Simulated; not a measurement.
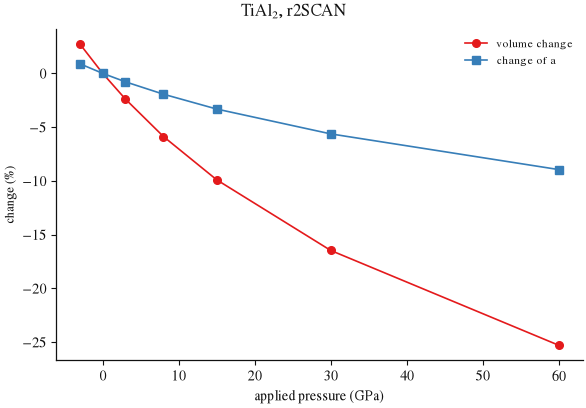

The plot gives the computed volume change and change of a against applied pressure for TiAl₂, space group Cmmm (No. 65).

Cell as given: a = 6.343 Å, b = 6.343 Å, c = 3.993 Å, α = 90.00°, β = 90.00°, γ = 144.07°; 6 atoms.

How it was computed, with an electronic-structure code: volume, enthalpy and cell of a crystal along a series of hydrostatic pressures at zero temperature, keeping its symmetry; changes are against the given cell; the k mesh follows the cell and the gap; plane waves with PAW datasets, Γ-centred k mesh. Level: r2SCAN, no spin polarisation.

| setting | value |
| --- | --- |
| wave cutoff | 500 eV |
| occupations | Gaussian |
| k mesh at zero pressure | 10×10×10 |
| smearing width at zero pressure | 0.1 eV |

The change of b equals the change of a.

**What does the volume change do across the range?**

It falls from 2.73 % at applied pressure −3 GPa to −25.29 % at 60 GPa.

**What does the change of a do across the range?**

It falls from 0.89 % at applied pressure −3 GPa to −8.95 % at 60 GPa.

**Is there a gap?**

No, the levels on the k mesh show a metal at every point.

Timing: 7 timed runs behind this (inputs of 6 atoms) needed 2.8 to 6.3 min of wall time each (median 3.1 min), on one thread of AMD EPYC 7R43 (Zen 3) or Arm Neoverse N1. For example: r2SCAN cell relaxation, 6.3 min. The hosts were shared with other jobs. The program was a development build.
